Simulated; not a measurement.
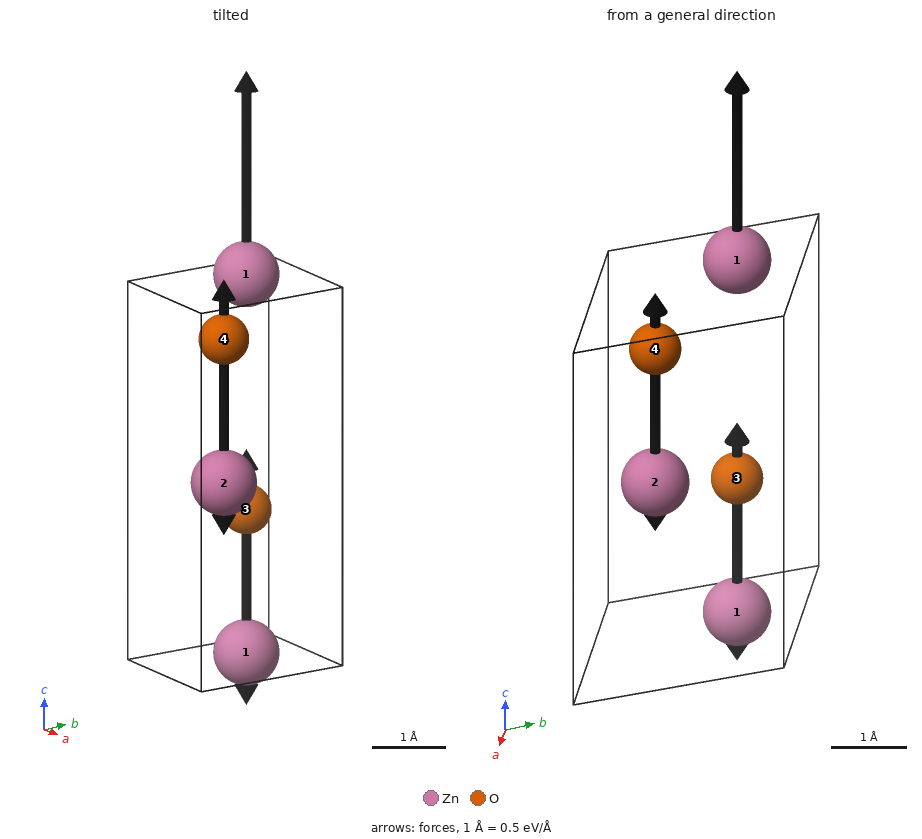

The image is a spheres-only drawing of a crystal, viewed slightly off an axis and from a general direction. The edges of the simulation cell are marked. The arrows are the computed forces on the atoms.

System: ZnO. The calculation used an electronic-structure code, DFT PBE, scalar-relativistic, plane waves, PAW, with plane-wave cutoff 420 eV, a 12×12×6 k-point grid, Gaussian smearing of 0.05 eV, no spin polarisation.

Question: Do the forces show a relaxed structure?

Answer: No. The atoms still feel forces of up to about 1.2 eV/Å, far above a usual threshold of 0.01 to 0.03 eV/Å.

Question: Which atom has the biggest force on it?

Answer: Zn1, Zn2, O3 and O4, about 1.2 eV/Å.

Question: State the average force for each kind of atom.

Answer: Mean magnitudes: about Zn 1.2 eV/Å, O 1.2 eV/Å.

The model was built from a measured structure from the Crystallography Open Database. The cell was then strained or its atoms displaced on purpose. It went into a calculation with the program.

The PBE single point behind this (4 atoms in its input) took 5.6 s of wall time on 2 threads of Arm Neoverse V1, with a peak memory of 0.37 GiB. The host was shared, so the time is rough. The program was a development build.
